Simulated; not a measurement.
**Run report: AlP, single-point calculation**

AlP (F-43m, 2 atoms in the cell), computed with DFT PBE, scalar-relativistic, plane waves, PAW, no spin polarisation.

The structure derives from an entry of the Crystallography Open Database. Figures and captions count atoms from 1; the log counts them from 0 in places.

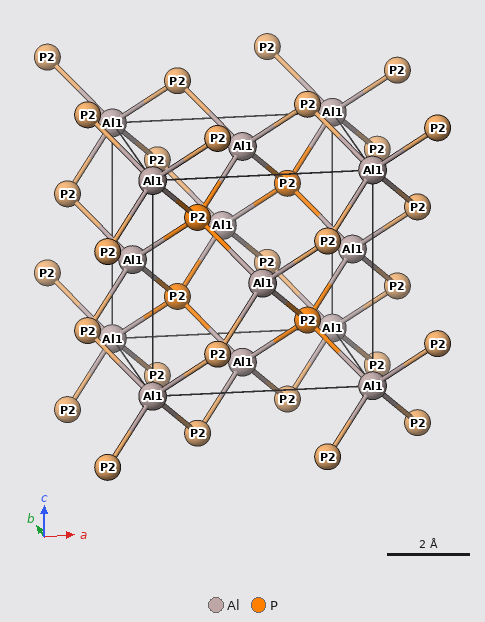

Fig. 1: The input geometry (ball-and-stick view of the cell 4 times as large as that of the calculation, set on its symmetry axes, seen slightly off an axis; neighbours outside the cell are drawn fainter; atoms are numbered from 1 in the order of the input). Near neighbours in the crystal (not all of them lie inside the picture): Al has 4 P at 2.38 Å; P has 4 Al at 2.38 Å.

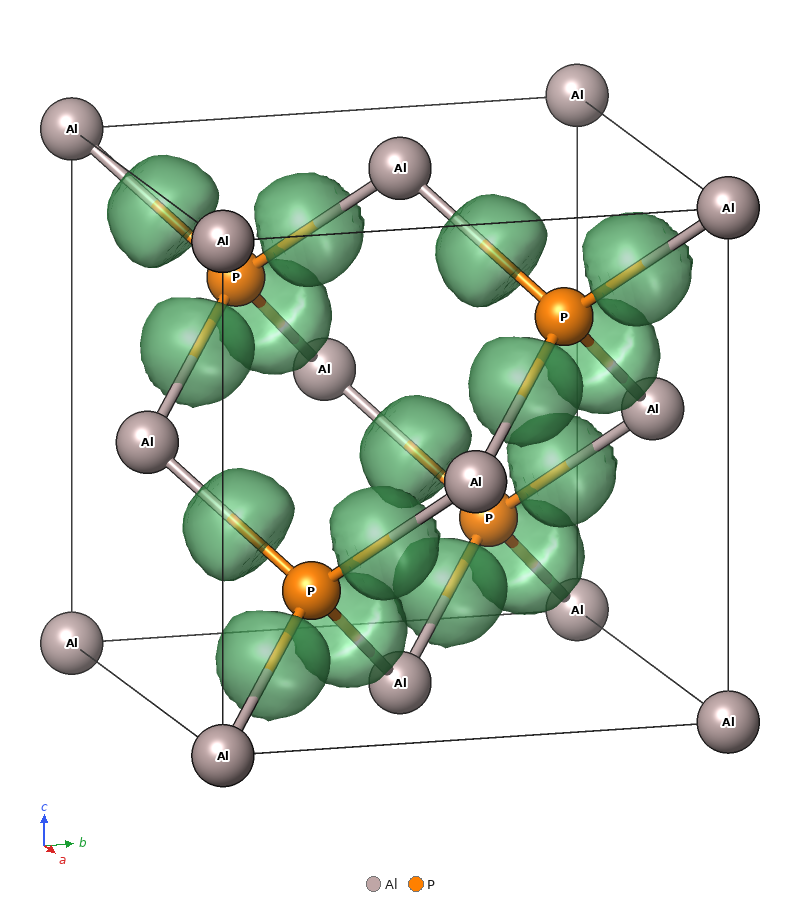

Fig. 2: Isosurface of the ELF at 0.85 (green), seen slightly off an axis. Only the valence region is drawn (cores and ρ < 0.01 e/Å³ removed). Sticks mark near contacts. The outline is the cell set on symmetry axes. Along the contacts the grid gives the following. Core electrons are frozen (PAW), so the fields are smoothed inside the atomic spheres.

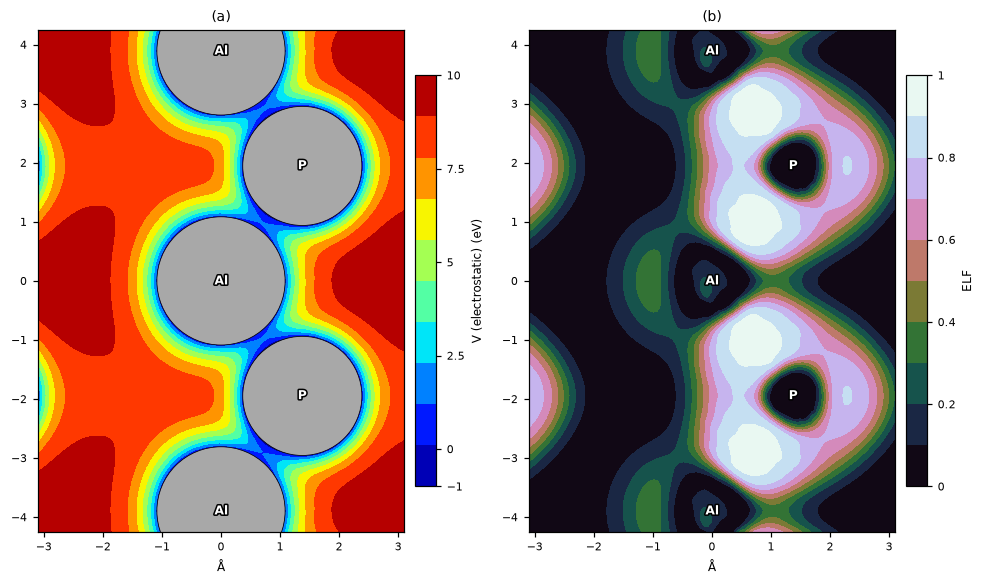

Fig. 3: (a) electrostatic potential energy of an electron; (b) electron localisation function on the (011) plane of the conventional cell. Grey discs, where drawn, cover atomic cores. Atoms in the plane: Al and P. Al–P (2.38 Å): the ELF peaks at about 0.95 between the atoms, which marks a shared electron pair. Outside the cores the potential energy rises away from the atoms and is highest about 2.4 Å from the nearest atoms; outside the discs it spans about 10 eV, and its zero is arbitrary.

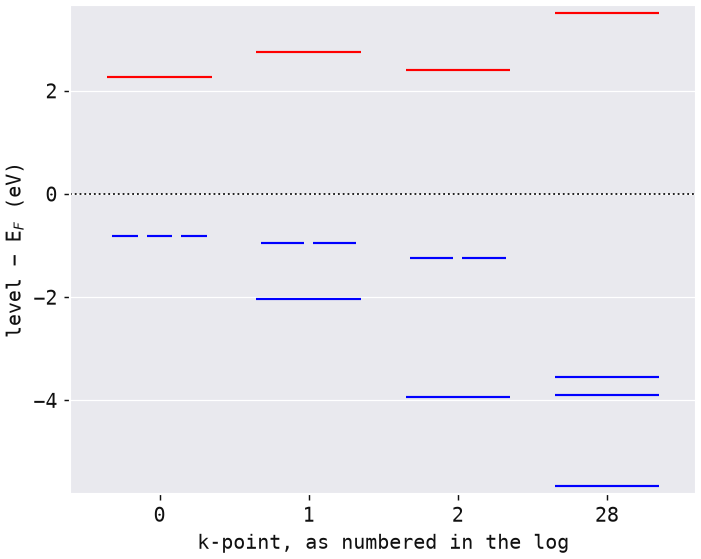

Fig. 4: Kohn–Sham levels near the Fermi level (dotted) at the few k-points that the log prints; levels within 0.02 eV of each other stand side by side. Among these points the highest filled and lowest empty levels are 3.09 eV apart; the gap on the full mesh, 1.63 eV, has an edge at a point that isn't printed.

The input that produced these results follows, with the program's output.

## Input
```yaml
crystal:
  lattice:
    - [0.0, 2.7534005752, 2.7534005752]
    - [2.7534005752, 0.0, 2.7534005752]
    - [2.7534005752, 2.7534005752, 0.0]
  atoms:
    - { symbol: Al, position: [0.0, 0.0, 0.0] }
    - { symbol: P, position: [0.25, 0.25, 0.25] }
basis:
  ecutwfc: 420
kpoints:
  mp_grid: { grid: [8, 8, 8] }
  band_path: { path: [VBM, CBM], npoints: 2 }
hamiltonian:
  xc: pbe
scf:
  occupations: { method: gaussian, width: 0.02 }
output:
  forces: true
  stress: true
  eigenvalues: true
  write_density: true
  write_potential: true
  elf: true
  volumetric_format: npy
```

Launch command:
```bash
dft run input.yaml --threads 1 --pin off --max-ram 2560MiB --backend cpu --events-out ev --progress --plain --runs-dir out
```

## Output
```
Engine: dft, aarch64-unknown-linux-gnu
Pseudopotentials: kind: paw
Pseudopotential: Al, paw, valence charge 3, recommended cutoff 420 eV (normal), Al.paw
Pseudopotential: P, paw, valence charge 5, recommended cutoff 420 eV (normal), P.paw
Functional definition: PBE
  parameter kappa = 0.804
  parameter beta = 0.06672455060314922
  exchange = pbe_x(kappa = kappa, mu = beta*pi^2/3)
  correlation = pbe_c(beta = beta)
Crystal: 2 atoms, lattice volume = 41.748 Å³
Basis set: ecut = 420 eV, 869 PW (Γ), exchange–correlation on 54×54×54 points (8 copies of the dense FFT grid, shifted against one another)
Bands: 8, of which v1, the nominal top of the filled ones, is band 4 counted from 1 (3 counted from 0)
Symmetry: 24 space group operations
Space group: F-43m (ITA 216), of the structure as read, at distance tolerance 3.5e-5 Å
k-points: 29 of 512 (time reversal used)
Non-local potential: Al, projectors of the file, l = 0: 2, l = 1: 2, l = 2: 1
Non-local potential: P, projectors of the file, l = 0: 2, l = 1: 2, l = 2: 2
PAW form: soft (Blöchl's): semilocal exchange-correlation on the pseudo side does not see the compensation charge
PAW one-centre angular grid: Al, 110 points (default); XC on 64 Gauss nodes
PAW one-centre angular grid: P, 110 points (default); XC on 64 Gauss nodes
Initial density: superposition of atomic densities (neutral atoms: chi_scale 0, normalization atom), corrected by the library's trained network
Initial wavefunctions: pseudopotential atomic-orbital guess
Functional: x = pbe(κ = 0.804, μ = 0.2195149727645171), c = pbe(β = 0.06672455060314922)
SCF iter   1: F=—  HF=-1294.443446 eV  |F-HF|=—  |Δ(HF+E_count)|=         —  Δρ=1.34e-3  dr2=1.27e-3  ethr=1.77e-3  ⟨swp⟩=6.3  Hψ=2225  notcnv=0
preconditioner: auto → none  [insulator: Δε(μ)=1.614 eV  Ē_g=9.847 eV  σ=0.020 eV  W_gap=1.00  n_scr=8 (ndim 8)  ℏωp=16.3 eV  f_vac=0.000  D(μ)=0.00/eV (n_scr^D=0)  ε∞_Penn≈3.7]
SCF iter   2: F=—  HF=-1294.443236 eV  |F-HF|=—  |Δ(HF+E_count)|=   2.11e-4  Δρ=3.94e-4  dr2=5.28e-5  ethr=1.59e-5  ⟨swp⟩=2.3  Hψ=678  notcnv=0
SCF iter   3: F=—  HF=-1294.443287 eV  |F-HF|=—  |Δ(HF+E_count)|=   5.15e-5  Δρ=1.65e-4  dr2=8.05e-6  ethr=6.61e-7  ⟨swp⟩=2.1  Hψ=330  notcnv=0
iter 4 did not close the SCF: its close was put off for the readings that it lacked (scf_convergence_deferred on its scf_iter line)
SCF iter   4: F=-1294.443299 eV  HF=-1294.443299 eV  |F-HF|=1.06e-8  |Δ(HF+E_count)|=   1.15e-5  Δρ=9.71e-6  dr2=5.09e-8  ethr=1.01e-7  ⟨swp⟩=2.8  Hψ=367  notcnv=0
iter 5 did not close the SCF: its close was put off for the readings that it lacked (scf_convergence_deferred on its scf_iter line)
SCF iter   5: F=-1294.443299 eV  HF=-1294.443299 eV  |F-HF|=5.58e-9  |Δ(HF+E_count)|=   1.15e-8  Δρ=3.72e-6  dr2=8.61e-9  ethr=6.36e-10  ⟨swp⟩=2.1  Hψ=358  notcnv=0
SCF iter   6: F=-1294.443299 eV  HF=-1294.443299 eV  |F-HF|=9.32e-12  |Δ(HF+E_count)|=   1.98e-9  Δρ=5.11e-7  dr2=7.93e-11  ethr=1.08e-10  ⟨swp⟩=6.8  Hψ=1672  notcnv=0
SCF 1 converged in 6 iterations: F = -1294.443299 eV  dr2 = 7.93e-11
  greatest PAW one-centre occupation: 0.780 electrons in one spin orbital (limit 2), on the P atom at site 1 (counted from 0), in its partial waves of l = 0
NSCF: frozen V_eff on 16 k-points
NSCF: frozen V_eff on 16 k-points
NSCF: frozen V_eff on 16 k-points
NSCF: frozen V_eff on 5 k-points
NSCF: frozen V_eff on 5 k-points
NSCF: frozen V_eff on 11 k-points
NSCF: frozen V_eff on 9 k-points
NSCF: frozen V_eff on 5 k-points
NSCF: frozen V_eff on 9 k-points
NSCF: frozen V_eff on 4 k-points
NSCF: frozen V_eff on 6 k-points
NSCF: frozen V_eff on 4 k-points
NSCF: frozen V_eff on 6 k-points
NSCF: frozen V_eff on 4 k-points
NSCF: frozen V_eff on 6 k-points
NSCF: frozen V_eff on 4 k-points
NSCF: frozen V_eff on 2 k-points
NSCF: frozen V_eff on 4 k-points
NSCF: frozen V_eff on 2 k-points
NSCF: frozen V_eff on 3 k-points
SCF converged after 6 iterations
Free energy (F): -1294.443299 eV
Harris-Foulkes:  -1294.443299 eV  (|F-HF|=9.32e-12)
Internal energy: -1294.443299 eV  (E = F + TS)
E sigma→0 (E₀):  -1294.443299 eV
Fermi energy:    5.616744 eV
--- Per-component energies (eV) ---
  E_band       = 3.373855
  E_kinetic    = 93.127288
  E_local      = -84.095763  (includes V_loc(G=0)·N_el)
  E_nonlocal   = 44.434870
  E_hartree    = 25.455980
  E_xc         = -101.261577
  E_vxc        = -89.700661  (∫ρ·V_xc dr)
  E_paw        = -1036.838565  (= ΣΔE_a)
  E_vpaw       = -11.303795  (= ΣTr[D̂ρ^β])
  E_aug_tail   = 0.000001  (compensation charges beyond the density's cutoff)
  E_ewald      = -235.265533
  E_smearing   = -0.000000  (= −TS)
  E_closure    = 0.000000  (closes the sum)
  Σ components = -1294.443299   (vs F -1294.443299, Δ=0.00e0)
--- Forces (eV/Å), atoms counted from 1 ---
  atom   1  Al     0.00000000    -0.00000000     0.00000000
  atom   2  P     -0.00000000     0.00000000     0.00000000
  max |Σ_I F_I| component: 3.70e-17 eV/Å
--- Stress (GPa, compression-positive) ---
        0.043844      -0.000000      -0.000000
        0.000000       0.043844       0.000000
       -0.000000       0.000000       0.043844
  P = ⅓ Tr σ = 0.0438 GPa (0.438 kbar)
--- Band table (eV; the first three rows and the last of 29) ---
  k-point 0: bands = ["-6.5537", "4.8012", "4.8012", "4.8012", "7.8908", "9.3284", "9.3284", "9.3284"]
  k-point 1: bands = ["-6.3865", "3.5876", "4.6571", "4.6571", "8.3641", "9.6041", "9.6041", "9.7917"]
  k-point 2: bands = ["-5.9170", "1.6764", "4.3697", "4.3697", "8.0282", "9.9116", "9.9116", "11.5724"]
  k-point 28: bands = ["-4.2564", "-0.0481", "1.7288", "2.0766", "9.1177", "10.6137", "10.9232", "11.0936"]
```

## Key numbers

- outcome: converged
- space group (tolerance 0.01 Å): F-43m (216)
- electrons treated: 8
- free energy: −1294.4433 eV
- Fermi energy: 5.617 eV
- gap on the k-point mesh: 1.63 eV
- gap on the band path: 1.63 eV
- pressure: 0.04 GPa
- largest force (length of the vector): under 0.001 eV/Å
- hardware: 1 thread of Arm Neoverse V2, 128 GiB of memory available, shared host
- wall time: 3.7 s
- peak memory: 0.27 GiB
